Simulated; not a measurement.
# NbN: a line through a two-coordinate scan

One line of a two-coordinate grid on NbN (P6_3/mmc, No. 194; 4 atoms in the cell): volume per atom is varied, at c/a of the conventional cell = 2.018.

Program: an electronic-structure code. Level of theory: DFT PBEsol, scalar-relativistic, plane waves, PAW. These are calculated values, not measurements.

15 further runs of the same task are left out: 15 set aside as unsound or not needed. Runs told in other sessions of the task aren't counted.

## Step 1: The starting structure

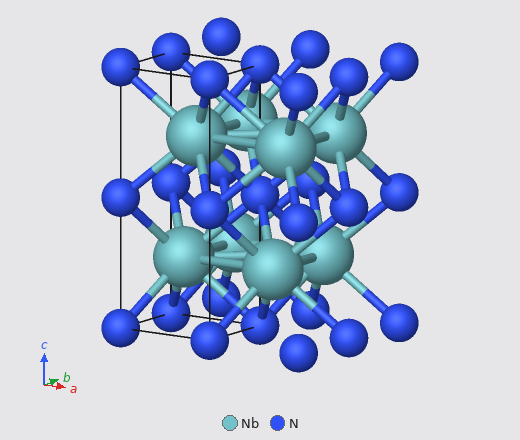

Start, viewed slightly off an axis; niobium teal, nitrogen blue. 2×2×1 cells are drawn. Atoms on the faces are drawn again on the opposite ones.

As a file:

```
Nb N
1.0
     2.95819    0.00000    0.00000
    -1.47909    2.56187    0.00000
     0.00000    0.00000    5.50889
Nb N
2 2
Direct
  0.33333 0.66667 0.25000
  0.66667 0.33333 0.75000
  0.00000 0.00000 0.00000
  0.00000 0.00000 0.50000
```

It is the result of an earlier relaxation at this level (volume 10.44 Å³/atom; gap on the mesh: none (metal)).

## Step 2: The scan

The energy is mapped over volume and the cell's shape.

The axes are (1) volume per atom: 7 values from 9.19 to 11.69 Å³; (2) c/a of the conventional cell: 7 values from 1.651 to 2.101.

Nothing else is relaxed (symmetry fixes all fractional coordinates). Energies count from the relaxed crystal. Points are written as (first, second).

## Step 3: Grid point (9.19 Å³, 2.018)

input.yaml

```yaml
crystal:
  lattice:
    - [2.759869917, 0.0, 0.0]
    - [-1.3799349585, 2.3901174593, 0.0]
    - [0.0, 0.0, 5.5696934795]
  atoms:
    - { symbol: Nb, position: [0.3333333333, 0.6666666667, 0.25] }
    - { symbol: Nb, position: [0.6666666667, 0.3333333333, 0.75] }
    - { symbol: "N", position: [0.0, 0.0, 0.0] }
    - { symbol: "N", position: [0.0, 0.0, 0.5] }
basis:
  ecutwfc: 520.0
kpoints:
  mp_grid: { grid: [18, 18, 8] }
hamiltonian:
  xc: pbesol
  pseudopotentials: { kind: paw, paw: { folder: soft_1 } }
scf:
  occupations: { method: gaussian, width: 0.15 }
output:
  forces: true
  stress: true
  eigenvalues: true
```

On the command line:

```
dft run input.yaml --threads 2 --pin off --max-ram 4096MiB --backend cpu --events-out ev --progress --plain --runs-dir out
```

Output, cut to the lines that bear on the results:

```text
Warning: <dir> the record states the generating functional pbe (its physics header spells it `PBE`), which answers neither for hamiltonian.xc's functional nor for the pbesol family's — results may be inconsistent (PPs are generated against a specific XC)
[...]
Warning: RAYON_NUM_THREADS=2 ignored (pool sized by the plan → 2); use --threads N
[...]
Pseudopotentials: kind: paw
Pseudopotential: Nb, paw, valence charge 13, recommended cutoff 420 eV (normal), <dir>
Pseudopotential: N, paw, valence charge 5, recommended cutoff 420 eV (normal), <dir>
Functional definition: PBEsol
[...]
Crystal: 4 atoms, lattice volume = 36.740 Å³
Basis set: ecut = 520 eV, 1017 PW (Γ), exchange–correlation on 48×48×90 points (8 copies of the dense FFT grid, shifted against one another)
Bands: 22, of which v1, the nominal top of the filled ones, is band 18 counted from 1 (17 counted from 0)
Symmetry: 24 space group operations
Space group: P63/mmc (ITA 194), of the structure as read, at distance tolerance 3.3e-5 Å
k-points: 185 of 2592
[...]
SCF iter   1: F=—  HF=-9753.386098 eV  |F-HF|=—  |Δ(HF+E_count)|=         —  Δρ=1.12e-1  dr2=4.92e0  ethr=3.10e-3  ⟨swp⟩=4.9  Hψ=17798  notcnv=0
[...]
SCF iter   7: F=-9752.085799 eV  HF=-9752.085799 eV  |F-HF|=1.78e-8  |Δ(HF+E_count)|=   2.78e-9  Δρ=1.01e-5  dr2=3.24e-8  ethr=2.78e-10  ⟨swp⟩=7.0  Hψ=20141  notcnv=0
[...]
SCF converged after 7 iterations
Free energy (F): -9752.085799 eV
[...]
E sigma→0 (E₀):  -9752.082621 eV
Entropy (-TS):   -0.006356 eV (-1.589 meV/atom)
Fermi energy:    23.345665 eV
[...]
--- Forces (eV/Å), atoms counted from 1 ---
  atom   1  Nb     0.00000000     0.00000000     0.00000000
  atom   2  Nb    -0.00000000    -0.00000000     0.00000000
  atom   3  N      0.00000000    -0.00000000     0.00000000
  atom   4  N      0.00000000    -0.00000000     0.00000000
[...]
--- Stress (GPa, compression-positive) ---
       74.034297      -0.000000       0.000000
        0.000000      74.034297      -0.000000
        0.000000      -0.000000      25.536372
  P = ⅓ Tr σ = 57.8683 GPa (578.683 kbar)
--- Band table (eV; the first three rows and the last of 185) ---
  k-point 0: bands = ["-32.3833", "-32.2720", "-9.5185", "-8.3235", "-7.4965", "-7.4965", "-7.4660", "-7.4660", "5.2507", "8.4147", "14.0075", "18.1660", "18.1660", "19.3697", "19.3697", "19.4003", "20.0421", "22.1998", "22.1998", "23.7373", "24.4796", "24.4796"]
[...]
```

Wall time 10 s (2 threads of Arm Neoverse N1, shared host); peak memory 0.42 GiB.

Energy on the map's scale: 275 meV/atom.

## Step 4: Changed: preconditioner ldos

Changes to input.yaml since step 3:

```diff
@@ -19,5 +19,6 @@
   occupations: { method: gaussian, width: 0.15 }
+  mixing: { preconditioner: ldos }
 output:
   forces: true
+  eigenvalues: true
   stress: true
-  eigenvalues: true
```

On the command line:

```
dft run input.yaml --threads 2 --pin off --max-ram 4096MiB --backend cpu --events-out ev --progress --plain --runs-dir out
```

Output, cut to the lines that bear on the results:

```text
Warning: <dir> the record states the generating functional pbe (its physics header spells it `PBE`), which answers neither for hamiltonian.xc's functional nor for the pbesol family's — results may be inconsistent (PPs are generated against a specific XC)
[...]
Warning: RAYON_NUM_THREADS=2 ignored (pool sized by the plan → 2); use --threads N
[...]
[... 4 set-up lines as earlier in the session ...]
[...]
Crystal: 4 atoms, lattice volume = 36.740 Å³
Basis set: ecut = 520 eV, 1017 PW (Γ), exchange–correlation on 48×48×90 points (8 copies of the dense FFT grid, shifted against one another)
Bands: 22, of which v1, the nominal top of the filled ones, is band 18 counted from 1 (17 counted from 0)
[... 2 set-up lines as earlier in the session ...]
k-points: 185 of 2592
[...]
SCF iter   1: F=—  HF=-9753.386098 eV  |F-HF|=—  |Δ(HF+E_count)|=         —  Δρ=1.12e-1  dr2=4.92e0  ethr=3.10e-3  ⟨swp⟩=4.9  Hψ=17798  notcnv=0
[...]
SCF iter   8: F=-9752.085799 eV  HF=-9752.085799 eV  |F-HF|=4.47e-9  |Δ(HF+E_count)|=   2.20e-8  Δρ=4.59e-6  dr2=5.95e-9  ethr=2.10e-10  ⟨swp⟩=2.1  Hψ=15207  notcnv=0
[...]
SCF converged after 8 iterations
Free energy (F): -9752.085799 eV
[...]
E sigma→0 (E₀):  -9752.082621 eV
Entropy (-TS):   -0.006356 eV (-1.589 meV/atom)
Fermi energy:    23.345669 eV
[...]
--- Forces (eV/Å), atoms counted from 1 ---
  atom   1  Nb     0.00000000     0.00000000     0.00000000
  atom   2  Nb    -0.00000000    -0.00000000     0.00000000
  atom   3  N      0.00000000    -0.00000000     0.00000000
  atom   4  N      0.00000000    -0.00000000     0.00000000
[...]
--- Stress (GPa, compression-positive) ---
       74.034265       0.000000       0.000000
        0.000000      74.034265      -0.000000
        0.000000      -0.000000      25.536312
  P = ⅓ Tr σ = 57.8683 GPa (578.683 kbar)
--- Band table (eV; the first three rows and the last of 185) ---
[... band rows left out ...]
[...]
```

Wall time 13 s (2 threads of Arm Neoverse N1, shared host); peak memory 0.42 GiB.

```csv
run,ending,energy change,pressure (GPa),gap (eV),force (eV/Å),cycles,time
step 3,converged,0,57.9,0.00,0.00,7,10 s
variant,converged,0.0 meV/atom,57.9,0.00,0.00,8,13 s
```

With the changed mixing the energy agrees within 0.5 meV/atom. Cost: 8 SCF cycles against 7.

## Step 5: The run at (9.60 Å³, 2.018)

Changes to input.yaml since step 3:

```diff
@@ -2,5 +2,5 @@
   lattice:
-    - [2.759869917, 0.0, 0.0]
-    - [-1.3799349585, 2.3901174593, 0.0]
-    - [0.0, 0.0, 5.5696934795]
+    - [2.8010194613, 0.0, 0.0]
+    - [-1.4005097307, 2.42575401, 0.0]
+    - [0.0, 0.0, 5.6527373749]
   atoms:
```

On the command line:

```
dft run input.yaml --threads 2 --pin off --max-ram 4096MiB --backend cpu --events-out ev --progress --plain --runs-dir out
```

Output, cut to the lines that bear on the results:

```text
[...]
SCF converged after 7 iterations
Free energy (F): -9752.563181 eV
[...]
E sigma→0 (E₀):  -9752.559812 eV
Entropy (-TS):   -0.006738 eV (-1.684 meV/atom)
Fermi energy:    22.198342 eV
[...]
--- Forces (eV/Å), atoms counted from 1 ---
  atom   1  Nb    -0.00000000     0.00000000     0.00000000
  atom   2  Nb     0.00000000     0.00000000     0.00000000
  atom   3  N      0.00000000    -0.00000000    -0.00000000
  atom   4  N      0.00000000    -0.00000000     0.00000000
[...]
--- Stress (GPa, compression-positive) ---
       49.825456       0.000000      -0.000000
        0.000000      49.825456      -0.000000
       -0.000000      -0.000000       4.347766
  P = ⅓ Tr σ = 34.6662 GPa (346.662 kbar)
--- Band table (eV; the first three rows and the last of 185) ---
  k-point 0: bands = ["-33.5064", "-33.4165", "-10.4783", "-9.4693", "-8.7323", "-8.7323", "-8.7052", "-8.7052", "4.4346", "7.3043", "13.1463", "17.2881", "17.2881", "18.4450", "18.4450", "18.4810", "19.0119", "21.1647", "21.1647", "22.6177", "23.3255", "23.3255"]
[...]
```

Run time: 9.8 s. Hardware: 2 threads of Arm Neoverse N1, shared host; peak memory 0.43 GiB.

On the map this point reads 156 meV/atom.

## Step 6: The run at (10.02 Å³, 2.018)

Changes to input.yaml since step 5:

```diff
@@ -2,5 +2,5 @@
   lattice:
-    - [2.8010194613, 0.0, 0.0]
-    - [-1.4005097307, 2.42575401, 0.0]
-    - [0.0, 0.0, 5.6527373749]
+    - [2.8410887444, 0.0, 0.0]
+    - [-1.4205443722, 2.4604550271, 0.0]
+    - [0.0, 0.0, 5.7336011952]
   atoms:
@@ -23 +23,5 @@
   eigenvalues: true
+  write_density: true
+  write_potential: true
+  elf: true
+  volumetric_format: npy
```

On the command line:

```
dft run input.yaml --threads 2 --pin off --max-ram 4096MiB --backend cpu --events-out ev --progress --plain --runs-dir out
```

Output, cut to the lines that bear on the results:

```text
Warning: <dir> the record states the generating functional pbe (its physics header spells it `PBE`), which answers neither for hamiltonian.xc's functional nor for the pbesol family's — results may be inconsistent (PPs are generated against a specific XC)
[...]
Warning: RAYON_NUM_THREADS=2 ignored (pool sized by the plan → 2); use --threads N
[...]
[... 4 set-up lines as earlier in the session ...]
[...]
Crystal: 4 atoms, lattice volume = 40.080 Å³
Basis set: ecut = 520 eV, 1065 PW (Γ), exchange–correlation on 48×48×90 points (8 copies of the dense FFT grid, shifted against one another)
Bands: 22, of which v1, the nominal top of the filled ones, is band 18 counted from 1 (17 counted from 0)
[... 1 set-up line as earlier in the session ...]
Space group: P63/mmc (ITA 194), of the structure as read, at distance tolerance 3.4e-5 Å
k-points: 185 of 2592
[...]
SCF iter   1: F=—  HF=-9754.071421 eV  |F-HF|=—  |Δ(HF+E_count)|=         —  Δρ=1.02e-1  dr2=4.81e0  ethr=3.10e-3  ⟨swp⟩=4.9  Hψ=17390  notcnv=0
[...]
SCF iter   7: F=-9752.823432 eV  HF=-9752.823432 eV  |F-HF|=4.72e-8  |Δ(HF+E_count)|=   2.89e-8  Δρ=1.51e-5  dr2=8.45e-8  ethr=2.78e-10  ⟨swp⟩=9.9  Hψ=29725  notcnv=0
[...]
SCF converged after 7 iterations
Free energy (F): -9752.823432 eV
[...]
E sigma→0 (E₀):  -9752.819776 eV
Entropy (-TS):   -0.007313 eV (-1.828 meV/atom)
Fermi energy:    21.138823 eV
[...]
--- Forces (eV/Å), atoms counted from 1 ---
  atom   1  Nb     0.00000000    -0.00000000     0.00000000
  atom   2  Nb    -0.00000000     0.00000000     0.00000000
  atom   3  N      0.00000000    -0.00000000    -0.00000000
  atom   4  N      0.00000000    -0.00000000     0.00000000
[...]
--- Stress (GPa, compression-positive) ---
       30.073850       0.000000       0.000000
        0.000000      30.073850      -0.000000
        0.000000      -0.000000     -12.518831
  P = ⅓ Tr σ = 15.8763 GPa (158.763 kbar)
--- Band table (eV; the first three rows and the last of 185) ---
[... band rows left out ...]
[...]
```

Wall time 14 s (2 threads of Arm Neoverse N1, shared host); peak memory 0.44 GiB.

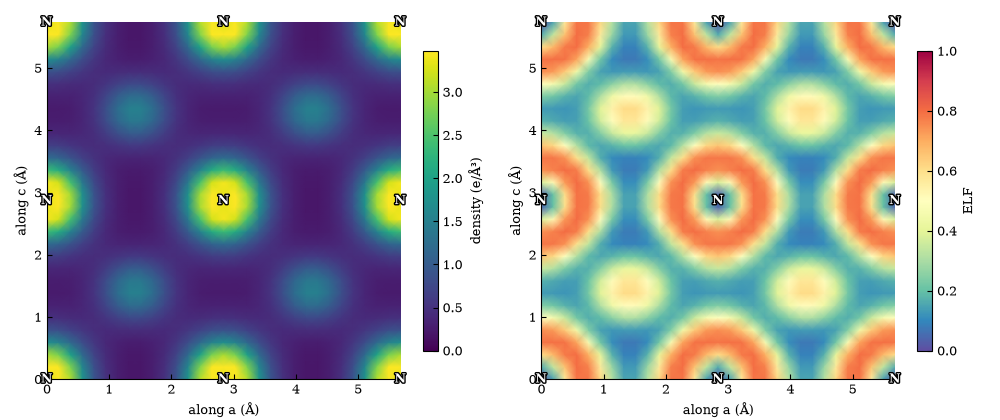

Density (left) and ELF (right) in a lattice plane of the grid's cell (edges 2.84 and 5.73 Å, at 0.000 of the third edge), which holds N. Only atoms in the plane are labelled. Both are smooth fields of the valence electrons: close to the nuclei they are not physical.

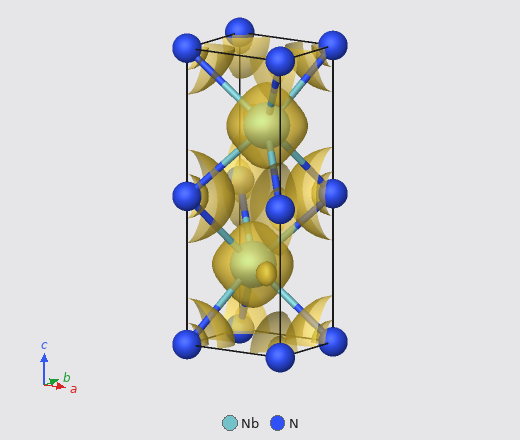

Surface of ELF = 0.64, drawn in one cell.

The highest ELF values outside the cores: 0.81 in the shell around N, 0.6 Å from N; 0.70 between the atoms, 1.6 Å from Nb.

That is 91 meV/atom from the zero.

## Step 7: The run at (10.44 Å³, 2.018)

Changes to input.yaml since step 6:

```diff
@@ -2,5 +2,5 @@
   lattice:
-    - [2.8410887444, 0.0, 0.0]
-    - [-1.4205443722, 2.4604550271, 0.0]
-    - [0.0, 0.0, 5.7336011952]
+    - [2.8799897581, 0.0, 0.0]
+    - [-1.4399948791, 2.4941442932, 0.0]
+    - [0.0, 0.0, 5.8121073309]
   atoms:
@@ -23,5 +23 @@
   eigenvalues: true
-  write_density: true
-  write_potential: true
-  elf: true
-  volumetric_format: npy
```

On the command line:

```
dft run input.yaml --threads 2 --pin off --max-ram 4096MiB --backend cpu --events-out ev --progress --plain --runs-dir out
```

Output, cut to the lines that bear on the results:

```text
[...]
SCF converged after 8 iterations
Free energy (F): -9752.907018 eV
[...]
E sigma→0 (E₀):  -9752.903055 eV
Entropy (-TS):   -0.007925 eV (-1.981 meV/atom)
Fermi energy:    20.161498 eV
[...]
--- Forces (eV/Å), atoms counted from 1 ---
  atom   1  Nb     0.00000000     0.00000000    -0.00000000
  atom   2  Nb    -0.00000000    -0.00000000     0.00000000
  atom   3  N      0.00000000    -0.00000000    -0.00000000
  atom   4  N      0.00000000    -0.00000000     0.00000000
[...]
--- Stress (GPa, compression-positive) ---
       14.000578      -0.000000       0.000000
        0.000000      14.000578      -0.000000
        0.000000      -0.000000     -25.882337
  P = ⅓ Tr σ = 0.7063 GPa (7.063 kbar)
--- Band table (eV; the first three rows and the last of 185) ---
  k-point 0: bands = ["-35.5468", "-35.4871", "-12.2610", "-11.5360", "-10.9406", "-10.9406", "-10.9191", "-10.9191", "3.0178", "5.4029", "11.6413", "15.7211", "15.7211", "16.7933", "16.7933", "16.8310", "17.1935", "19.3067", "19.3067", "20.6093", "21.2557", "21.2557"]
[...]
```

Wall time 11 s (2 threads of Arm Neoverse N1, shared host); peak memory 0.44 GiB.

On the map this point reads 70 meV/atom.

## Step 8: Grid point (10.86 Å³, 2.018)

Changes to input.yaml since step 7:

```diff
@@ -2,5 +2,5 @@
   lattice:
-    - [2.8799897581, 0.0, 0.0]
-    - [-1.4399948791, 2.4941442932, 0.0]
-    - [0.0, 0.0, 5.8121073309]
+    - [2.9179118541, 0.0, 0.0]
+    - [-1.458955927, 2.5269857916, 0.0]
+    - [0.0, 0.0, 5.8886379127]
   atoms:
```

On the command line:

```
dft run input.yaml --threads 2 --pin off --max-ram 4096MiB --backend cpu --events-out ev --progress --plain --runs-dir out
```

Output, cut to the lines that bear on the results:

```text
[...]
SCF converged after 7 iterations
Free energy (F): -9752.848046 eV
[...]
E sigma→0 (E₀):  -9752.843802 eV
Entropy (-TS):   -0.008488 eV (-2.122 meV/atom)
Fermi energy:    19.254065 eV
[...]
--- Forces (eV/Å), atoms counted from 1 ---
  atom   1  Nb     0.00000000     0.00000000     0.00000000
  atom   2  Nb    -0.00000000    -0.00000000     0.00000000
  atom   3  N      0.00000000     0.00000000    -0.00000000
  atom   4  N      0.00000000    -0.00000000     0.00000000
[...]
--- Stress (GPa, compression-positive) ---
        0.870317       0.000000       0.000000
        0.000000       0.870317       0.000000
        0.000000       0.000000     -36.482663
  P = ⅓ Tr σ = -11.5807 GPa (-115.807 kbar)
--- Band table (eV; the first three rows and the last of 185) ---
  k-point 0: bands = ["-36.4737", "-36.4247", "-13.0871", "-12.4697", "-11.9300", "-11.9300", "-11.9109", "-11.9109", "2.3986", "4.5840", "10.9808", "15.0196", "15.0196", "16.0535", "16.0535", "16.0878", "16.3879", "18.4702", "18.4702", "19.7062", "20.3250", "20.3250"]
[...]
```

Wall time 14 s (2 threads of Arm Neoverse N1, shared host); peak memory 0.45 GiB.

On the map this point reads 84 meV/atom.

## Step 9: Point (11.69 Å³, 2.018)

Changes to input.yaml since step 8:

```diff
@@ -2,5 +2,5 @@
   lattice:
-    - [2.9179118541, 0.0, 0.0]
-    - [-1.458955927, 2.5269857916, 0.0]
-    - [0.0, 0.0, 5.8886379127]
+    - [2.9908896931, 0.0, 0.0]
+    - [-1.4954448466, 2.5901864542, 0.0]
+    - [0.0, 0.0, 6.0359144897]
   atoms:
```

On the command line:

```
dft run input.yaml --threads 2 --pin off --max-ram 4096MiB --backend cpu --events-out ev --progress --plain --runs-dir out
```

Output, cut to the lines that bear on the results:

```text
Warning: <dir> the record states the generating functional pbe (its physics header spells it `PBE`), which answers neither for hamiltonian.xc's functional nor for the pbesol family's — results may be inconsistent (PPs are generated against a specific XC)
[...]
Warning: RAYON_NUM_THREADS=2 ignored (pool sized by the plan → 2); use --threads N
[...]
[... 4 set-up lines as earlier in the session ...]
[...]
Crystal: 4 atoms, lattice volume = 46.760 Å³
Basis set: ecut = 520 eV, 1271 PW (Γ), exchange–correlation on 48×48×90 points (8 copies of the dense FFT grid, shifted against one another)
Bands: 22, of which v1, the nominal top of the filled ones, is band 18 counted from 1 (17 counted from 0)
[... 1 set-up line as earlier in the session ...]
Space group: P63/mmc (ITA 194), of the structure as read, at distance tolerance 3.6e-5 Å
k-points: 185 of 2592
[...]
SCF iter   1: F=—  HF=-9753.631773 eV  |F-HF|=—  |Δ(HF+E_count)|=         —  Δρ=8.92e-2  dr2=4.81e0  ethr=3.10e-3  ⟨swp⟩=5.0  Hψ=16923  notcnv=0
[...]
SCF iter   8: F=-9752.406406 eV  HF=-9752.406406 eV  |F-HF|=7.55e-10  |Δ(HF+E_count)|=   6.63e-8  Δρ=3.26e-6  dr2=4.60e-9  ethr=2.78e-10  ⟨swp⟩=5.1  Hψ=16179  notcnv=0
[...]
SCF converged after 8 iterations
Free energy (F): -9752.406406 eV
[...]
E sigma→0 (E₀):  -9752.401691 eV
Entropy (-TS):   -0.009431 eV (-2.358 meV/atom)
Fermi energy:    17.624130 eV
[...]
--- Forces (eV/Å), atoms counted from 1 ---
  atom   1  Nb     0.00000000     0.00000000     0.00000000
  atom   2  Nb    -0.00000000    -0.00000000     0.00000000
  atom   3  N      0.00000000    -0.00000000    -0.00000000
  atom   4  N      0.00000000    -0.00000000     0.00000000
[...]
--- Stress (GPa, compression-positive) ---
      -18.553544       0.000000       0.000000
        0.000000     -18.553544       0.000000
        0.000000       0.000000     -51.415961
  P = ⅓ Tr σ = -29.5077 GPa (-295.077 kbar)
--- Band table (eV; the first three rows and the last of 185) ---
[... band rows left out ...]
[...]
```

Wall time 11 s (2 threads of Arm Neoverse N1, shared host); peak memory 0.46 GiB.

Energy on the map's scale: 195 meV/atom.

## Step 10: What came out

```
volume per atom (Å³)  step  energy (meV/atom)  slope (meV/atom per Å³)  pressure (GPa)
                9.19     3                275                     −361              58
                9.60     5                156                     −216              35
               10.02     6                 91                      −99              16
               10.44     7                 70                       −4               1
               10.86     8                 84                       72             −12
               11.27     –                128                      134             −21
               11.69     9                195                      184             −30
```

Energies count from the relaxed crystal. Rows without a step come from runs not printed here or follow by symmetry. Slopes come from the forces (and the stress, where the cell changes), not from differences of energies.

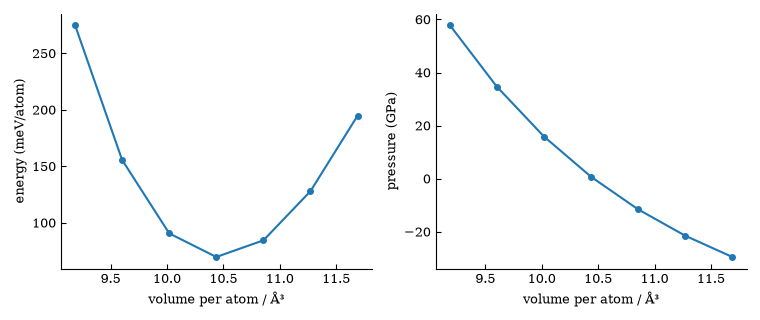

Energy and pressure along the line.

```csv
run,outcome
"step 4, run with preconditioner ldos (against step 3)",0.0 meV/atom
```

In words: The lowest point computed on the line is at 10.44 Å³, 70 meV/atom from the zero. Energies and slopes round the minimum, fitted together, put the minimum at 10.458 Å³, with a curvature of about 200 meV/atom per (Å³)². V·d²E/dV² there is about 340 GPa, a bulk modulus under this line's constraint. The well is lopsided: two grid steps out, the energy rises by 86 meV/atom towards smaller values and 58 meV/atom towards larger ones. The highest point computed, at 9.19 Å³, lies 205 meV/atom above the lowest. This is one cut through a surface in two coordinates; the map's lowest point lies off it.
